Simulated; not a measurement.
## Pt: 7 runs along one coordinate

System: Pt (Cmcm, 2 atoms in the cell).
Method: DFT PBEsol, scalar-relativistic, plane waves, PAW, no spin polarisation.

The 7 runs differ only in the geometry, by a shift of atoms along one path in a fixed cell. The shift s is measured from run 4: Pt1 moves along the Cartesian direction (0.00, 0.00, −1.00), and Pt2 with it in fixed proportion. The structure derives from an entry of the Crystallography Open Database.

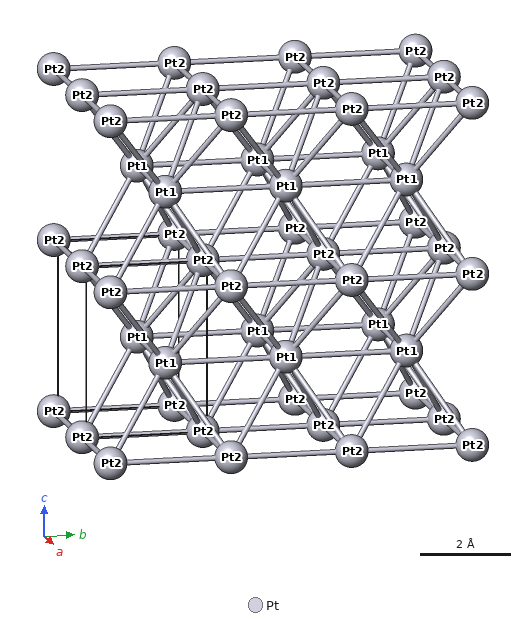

Figure 1. The structure of run 4 (ball-and-stick view of the cell of the calculation, repeated 2 × 3 × 2, seen slightly off an axis; atoms are numbered from 1 in the order of the input). An atom can appear more than once, as a periodic image.

### Input of run 4
```yaml
crystal:
  lattice:
    - [0.0, -1.9579, -1.9579]
    - [0.0, 1.9579, -1.9579]
    - [3.9158, 0.0, 0.0]
  atoms:
    - { symbol: Pt, position: [0.5287297615, 0.5287297615, 0.5] }
    - { symbol: Pt, position: [-0.0287297615, -0.0287297615, 0.0] }
basis:
  ecutwfc: 420
kpoints:
  mp_grid: { grid: [18, 18, 12] }
hamiltonian:
  xc: pbesol
scf:
  occupations: { method: gaussian, width: 0.15 }
output:
  forces: true
  stress: true
  eigenvalues: true
```

Command:
```bash
dft run input.yaml --threads 2 --pin off --max-ram 5120MiB --backend cpu --events-out ev --progress --plain --runs-dir out
```

Lattice vectors (Å) and fractional positions of run 4:
```
   0.000000   -1.957900   -1.957900
   0.000000    1.957900   -1.957900
   3.915800    0.000000    0.000000
Pt  0.528730  0.528730  0.500000
Pt -0.028730 -0.028730  0.000000
```

Run 3 differs from it as follows:
```diff
-    - { symbol: Pt, position: [0.5287297615, 0.5287297615, 0.5] }
-    - { symbol: Pt, position: [-0.0287297615, -0.0287297615, 0.0] }
+    - { symbol: Pt, position: [0.5095765872, 0.5095765872, 0.5] }
+    - { symbol: Pt, position: [-0.0095765872, -0.0095765872, 0.0] }
```

### Results, with one run withheld

```csv
run,shift s of Pt1 (Å),"free energy per atom, from the lowest run given (meV)",pressure (GPa),force along the path (eV/Å)
1,−0.4125,477.52,25.66,7.771
2,−0.2625,60.12,7.02,3.650
3,−0.0750,?,?,?
4,0.0000,0.00,4.25,−2.758
5,0.0750,136.67,10.53,−4.522
6,0.1125,230.39,14.77,−5.493
7,0.1500,343.23,19.80,−6.565
```

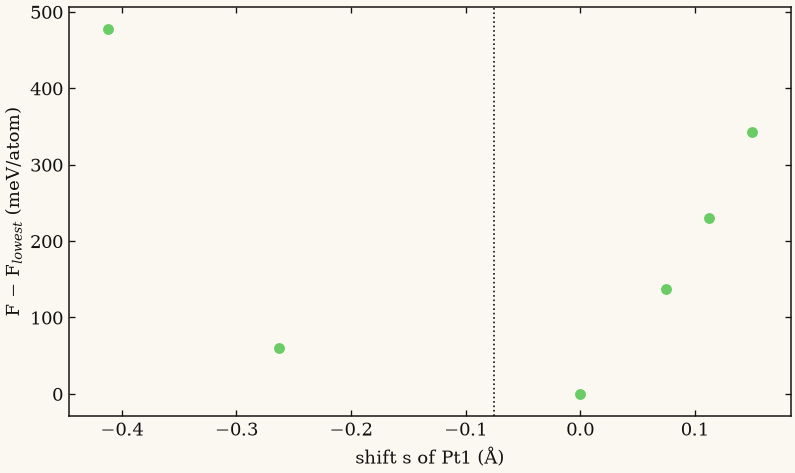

Figure 2. Free energy per atom of the runs given; the dotted line marks run 3.

Estimate the energy of run 3 from the others.

A cubic polynomial in the coordinate, fitted to the 6 runs given, misses them by at most 0.85 meV per atom. With x = s + 0.0563, it reads F = −58.735 + 689.3 x + 6115.3 x² − 128.93 x³ (meV per atom). At run 3 it gives −69.49 meV per atom, and the run itself gives −69.10. The slope of the fit gives a force −dF/ds of −0.921 eV/Å along the path (summed over the atoms that move), and the printed forces give −0.918 eV/Å. The fit has its minimum at s = −0.1126 Å.

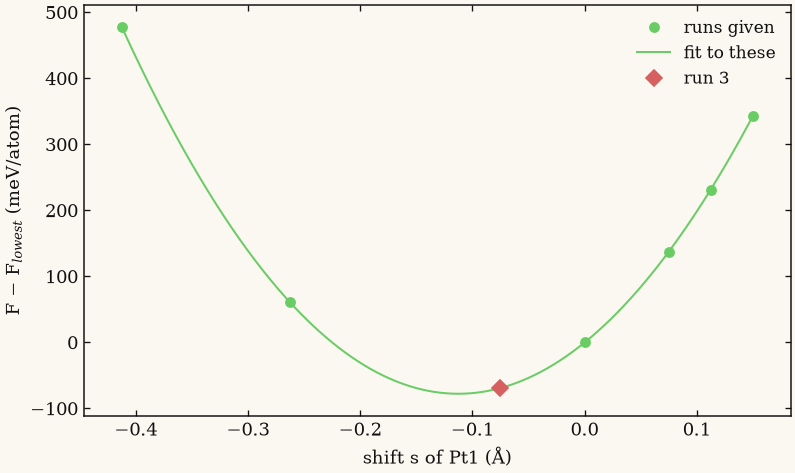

Figure 3. The fit and the withheld run.

### Output, shortened to warnings, some set-up lines, iterations and results (run 3)
```
Basis set: ecut = 420 eV, 585 PW (Γ), exchange–correlation on 40×40×54 points (8 copies of the dense FFT grid, shifted against one another)
Symmetry: 8 space group operations
k-points: 637 of 3888
Initial density: superposition of atomic densities (neutral atoms: chi_scale 0, normalization atom), corrected by the library's trained network
[...]
SCF iter   1: F=—  HF=-24767.642695 eV  |F-HF|=—  |Δ(HF+E_count)|=         —  Δρ=6.82e-3  dr2=1.09e-2  ethr=1.77e-3  ⟨swp⟩=4.9  Hψ=53096  notcnv=0
SCF iter   2: F=—  HF=-24767.641952 eV  |F-HF|=—  |Δ(HF+E_count)|=   7.43e-4  Δρ=3.47e-3  dr2=2.73e-3  ethr=3.04e-5  ⟨swp⟩=2.2  Hψ=23909  notcnv=0
SCF iter   3: F=—  HF=-24767.641281 eV  |F-HF|=—  |Δ(HF+E_count)|=   6.71e-4  Δρ=4.35e-4  dr2=2.81e-5  ethr=7.59e-6  ⟨swp⟩=2.0  Hψ=20141  notcnv=0
SCF iter   4: F=—  HF=-24767.641288 eV  |F-HF|=—  |Δ(HF+E_count)|=   7.43e-6  Δρ=7.89e-5  dr2=1.40e-6  ethr=7.81e-8  ⟨swp⟩=1.6  Hψ=17886  notcnv=0
SCF iter   5: F=—  HF=-24767.641288 eV  |F-HF|=—  |Δ(HF+E_count)|=   7.20e-8  Δρ=2.33e-5  dr2=1.07e-7  ethr=3.89e-9  ⟨swp⟩=2.2  Hψ=17490  notcnv=0
SCF iter   6: F=-24767.641288 eV  HF=-24767.641288 eV  |F-HF|=1.38e-9  |Δ(HF+E_count)|=   2.14e-8  Δρ=6.10e-6  dr2=6.94e-9  ethr=2.78e-10  ⟨swp⟩=4.1  Hψ=46386  notcnv=0
SCF 1 converged in 6 iterations: F = -24767.641288 eV  dr2 = 6.94e-9
SCF converged after 6 iterations
Free energy (F): -24767.641288 eV
Harris-Foulkes:  -24767.641288 eV  (|F-HF|=1.38e-9)
Internal energy: -24767.597587 eV  (E = F + TS)
E sigma→0 (E₀):  -24767.619437 eV
Entropy (-TS):   -0.043702 eV (-21.851 meV/atom)
Fermi energy:    23.379311 eV
--- Per-component energies (eV) ---
  E_band       = -259.253332
  E_kinetic    = 1276.390196
  E_local      = -2915.709691  (includes V_loc(G=0)·N_el)
  E_nonlocal   = 405.877277
  E_hartree    = 1080.737845
  E_xc         = -521.058477
  E_vxc        = -605.324821  (∫ρ·V_xc dr)
  E_paw        = -18632.652563  (= ΣΔE_a)
  E_vpaw       = -581.959333  (= ΣTr[D̂ρ^β])
  E_aug_tail   = 0.000394  (compensation charges beyond the density's cutoff)
  E_ewald      = -5461.756531
  E_core_change = 0.573962  (= ΣΔE_core)
  E_smearing   = -0.043702  (= −TS)
  E_closure    = -0.000000  (closes the sum)
  Σ components = -24767.641288   (vs F -24767.641288, Δ=0.00e0)
--- Forces (eV/Å), atoms counted from 1 ---
  atom   1  Pt     0.00000000     0.00000000     0.45899509
  atom   2  Pt     0.00000000     0.00000000    -0.45899509
  max |Σ_I F_I| component: 0.00e0 eV/Å
--- Stress (GPa, compression-positive) ---
        1.322281       0.000000       0.000000
        0.000000       0.609220       0.000000
        0.000000       0.000000       1.157214
  P = ⅓ Tr σ = 1.0296 GPa (10.296 kbar)
```

Notes: Spin–orbit coupling is left out, which matters for Pt.

Timing: 7 timed runs behind this (PBEsol single point; inputs of 2 atoms) needed 8 to 11 s of wall time each (median 8.1 s), on 2 threads of Arm Neoverse V2. The hosts were shared, so the times are rough. The program was a development build.
